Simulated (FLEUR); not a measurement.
**A series of single points on Cd**

System: Cd (1 atom in the cell).
Method: Kohn-Sham DFT of a periodic cell, PBE, all-electron, no spin polarisation (FLEUR MaX-R8.1 (later development tree)).

The 7 runs differ only in the geometry, by an even scaling of the cell at fixed fractional positions. The structure derives from a Materials Project entry.

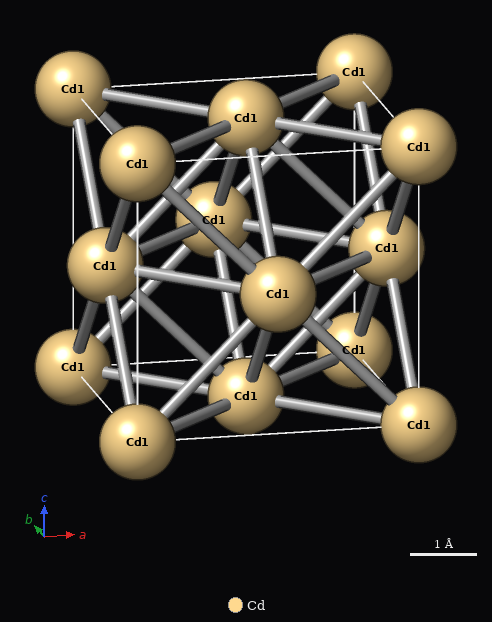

Figure 1. The structure of run 4 (ball-and-stick view of the cell 4 times as large as that of the calculation, set on its symmetry axes, seen slightly off an axis; atoms are numbered from 1 in the order of the input).

## Input of run 4
```
<?xml version="1.0" encoding="UTF-8" standalone="no"?>
<fleurInput fleurInputVersion="0.39">
   <comment>
      Cd                                                                                                  
   </comment>
   <calculationSetup>
      <cutoffs Kmax="3.8" Gmax="11.8" GmaxXC="11.8" numbands="0"/>
      <scfLoop itmax="60" minDistance="0.00001" maxIterBroyd="15" imix="Anderson" alpha="0.05" precondParam="0.0" spinf="2.0" sdNocoIR="T"/>
      <coreElectrons ctail="T" frcor="F" kcrel="0" coretail_lmax="0"/>
      <xcFunctional name="pbe" relativisticCorrections="F"/>
      <magnetism jspins="1"/>
      <soc l_soc="F" theta="0.0" phi="0.0" spav="F"/>
      <expertModes spex="0" secvar="F"/>
      <geometryOptimization l_f="T" forcealpha="1.0" forcemix="BFGS" epsdisp="0.0005" epsforce="0.0002"/>
      <ldaU l_linMix="F" mixParam="0.05" spinf="1.0"/>
   </calculationSetup>
   <cell>
      <bzIntegration valenceElectrons="20.0" mode="hist" fermiSmearingEnergy="0.00183747">
         <kPointListSelection listName="default-1"/>
         <!-- k-points included here -->
         <xi:include xmlns:xi="http://www.w3.org/2001/XInclude" href="kpts.xml"> </xi:include>
      </bzIntegration>
      <!-- symmetry operations included here -->
      <xi:include xmlns:xi="http://www.w3.org/2001/XInclude" href="sym.xml"> </xi:include>
      <bulkLattice scale="1.0">
         <bravaisMatrix>
            <row-1>    0.0000000000000000     4.1916955308499579     4.1916955308499579</row-1>
            <row-2>    4.1916955308499579     0.0000000000000000     4.1916955308499579</row-2>
            <row-3>    4.1916955308499579     4.1916955308499579     0.0000000000000000</row-3>
         </bravaisMatrix>
      </bulkLattice>
   </cell>
   <atomSpecies>
      <species name="Cadmium (Cd)" element="Cd" atomicNumber="48">
         <mtSphere radius="2.66" gridPoints="879" logIncrement="0.015"/>
         <atomicCutoffs lmax="11" lnonsphr="8"/>
         <electronConfig flipSpins="F">
            <coreConfig>(1s1/2) (2s1/2) (2p1/2) (2p3/2) (3s1/2) (3p1/2) (3p3/2) (3d3/2) (3d5/2)</coreConfig>
            <valenceConfig>(4s1/2) (4p1/2) (4p3/2) (5s1/2) (4d3/2) (4d5/2)</valenceConfig>
         </electronConfig>
         <energyParameters s="5" p="5" d="4" f="4"/>
         <lo type="SCLO" l="0" n="4" eDeriv="0"/>
         <lo type="SCLO" l="1" n="4" eDeriv="0"/>
         <lo type="SCLO" l="1" n="4" eDeriv="1"/>
         <lo type="SCLO" l="2" n="4" eDeriv="2"/>
         <lo type="SCLO" l="3" n="4" eDeriv="2"/>
      </species>
   </atomSpecies>
   <atomGroups>
      <atomGroup species="Cadmium (Cd)">
         <relPos label="                   1">.0000000000 .0000000000 .0000000000</relPos>
         <force calculate="T" relaxXYZ="TTT"/>
      </atomGroup>
   </atomGroups>
   <output dos="F" band="F" slice="F">
      <checks vchk="F" cdinf="F"/>
      <bandDOS minEnergy="-.5*Htr" maxEnergy="0.5*Htr" sigma="0.015" storeEVData="T"/>
      <vacuumDOS vacdos="F" integ="F" star="F" nstars="0" locx1="0.0" locy1="0.0" locx2="0.0" locy2="0.0" nstm="0" tworkf="0.0"/>
      <unfoldingBand unfoldBand="F" supercellX="1" supercellY="1" supercellZ="1"/>
      <plotting iplot="0" polar="F">
         <plot TwoD="T" vec1="  1.0  0.0  0.0" vec2="  0.0  1.0  0.0" vec3="  0.0  0.0  1.0" zero="  0.0  0.0  0.0" file="plot"/>
      </plotting>
      <chargeDensitySlicing numkpt="0" minEigenval="0.0" maxEigenval="0.0" nnne="0" pallst="F"/>
      <specialOutput eonly="F"/>
      <moessbauerParams electricFieldGradient="T" isomerShift="T" coreHyperfine="T" valenceHyperfine="T"/>
      <magneticCircularDichroism mcd="F" energyLo="-10.0" energyUp="0.0"/>
   </output>
  <!-- We include the file relax.xml here to enable relaxations (see documentation) -->
  <xi:include xmlns:xi="http://www.w3.org/2001/XInclude" href="relax.xml"> <xi:fallback/> </xi:include>
</fleurInput>
```

Command:
```bash
inpgen -f crystal.txt -profile fastHighL; fleur_MPI
```

Lattice vectors (Å) and fractional positions of run 4:
```
   0.000000    2.218150    2.218150
   2.218150    0.000000    2.218150
   2.218150    2.218150    0.000000
Cd  0.000000  0.000000  0.000000
```

Run 3 has the same physical settings and fractional positions; its lattice vectors (Å) are:
```
   0.000000    2.203262    2.203262
   2.203262    0.000000    2.203262
   2.203262    2.203262    0.000000
```

## Results, with one run withheld

```tsv
run	volume per atom (Å³)	free energy per atom, from the lowest run given (meV)
1	20.518	40.69
2	20.954	25.85
3	21.391	?
4	21.827	7.05
5	22.264	2.10
6	22.701	0.00
7	23.137	0.16
```

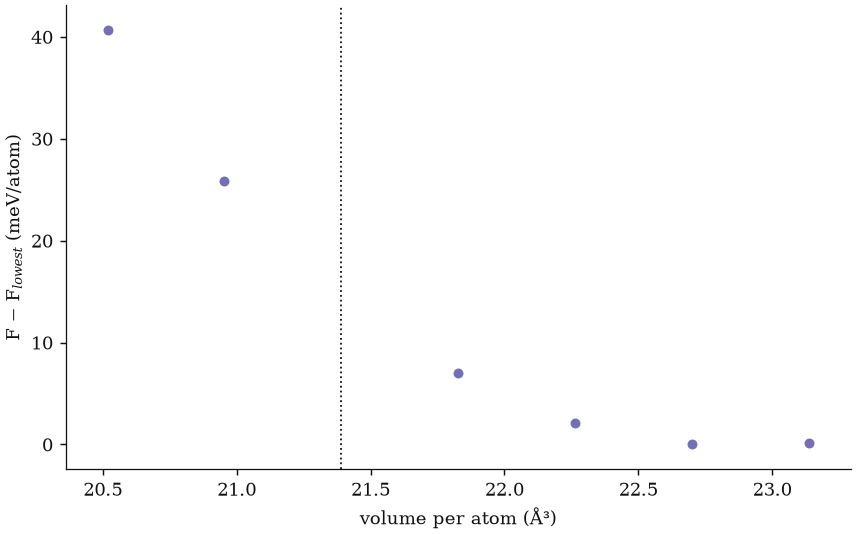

Figure 2. Free energy per atom of the runs given; the dotted line marks run 3.

Fit the runs given and predict run 3.

A cubic polynomial in V^(−2/3) (the Birch–Murnaghan form), fitted to the 6 runs given, misses them by at most 0.06 meV per atom. With x = V^(−2/3) − 0.12788 Å⁻², it reads F = 6.4258 + 3512 x + 4.7074e+05 x² + 1.6956e+06 x³ (meV per atom). At run 3 it gives 14.76 meV per atom, and the run itself gives 14.74. The fit has its minimum at 22.882 Å³ per atom, where V d²F/dV² gives 43.2 GPa: the bulk modulus at this level, since symmetry fixes the shape and the positions.

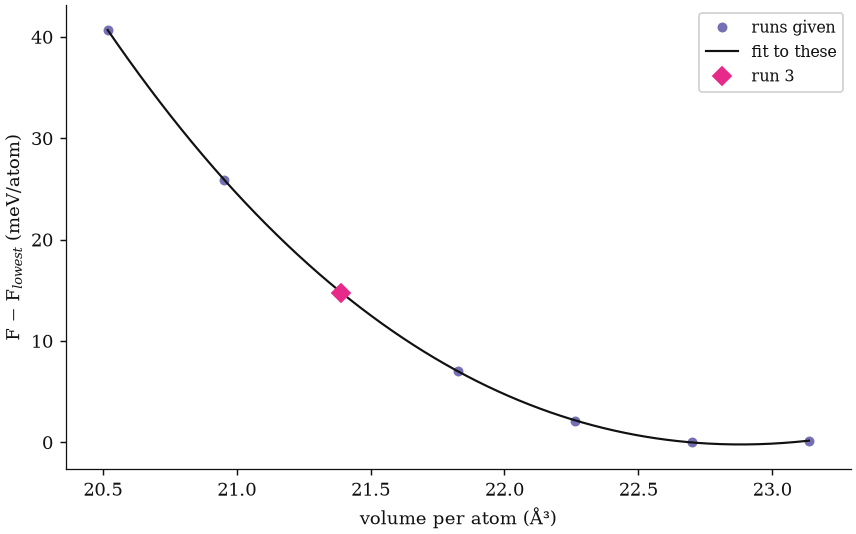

Figure 3. The fit and the withheld run.

## Output (run 3)
```
Welcome to FLEUR        (www.flapw.de)
      MaX-Release 8.1          (www.max-centre.eu)

 ========== k-point set info ==========
 Selected k-point list: default-1
 k-point list type: mesh
 10 x 10 x 10
 Number of k points: 47

 ------------Calculation Setup---------------------------
 Number of MPI-tasks      :            1
 Number of PE/node        :            1
 Number of OMP-threads    :            1
 Most efficient MPI parallelization for:
           1          47
 Additional eigenvalue parallelization possible
 Number of basis functions:          179
 Approximate size of matrices (H+S) per k-point:         0.000 GB
 --------------------------------------------------------

 Iteration:     1   Distance:       5.56752469 me/bohr^3

 Iteration:     2   Distance:       5.05988259 me/bohr^3

 Iteration:     3   Distance:       2.77469133 me/bohr^3

 Iteration:     4   Distance:       0.46906037 me/bohr^3

 Iteration:     5   Distance:       0.58393137 me/bohr^3

 Iteration:     6   Distance:       0.16082006 me/bohr^3

 Iteration:     7   Distance:       0.05231439 me/bohr^3

 Iteration:     8   Distance:       0.00465300 me/bohr^3

 Iteration:     9   Distance:       0.00340967 me/bohr^3

 Iteration:    10   Distance:       0.00034979 me/bohr^3

 Iteration:    11   Distance:       0.00007208 me/bohr^3

 Iteration:    12   Distance:       0.00005210 me/bohr^3

 Iteration:    13   Distance:       0.00000073 me/bohr^3

 ********************************************************************
 Run finished successfully
 Stop message:
   all done
 ********************************************************************
```

Wall-clock times: PBE equation of state (6 runs), 14 to 17 s each; PBE single point, 29 s. They ran on one thread of AMD EPYC 7R43 (Zen 3). The times give a sense of scale, and aren't a controlled comparison. The hosts were shared with other jobs.
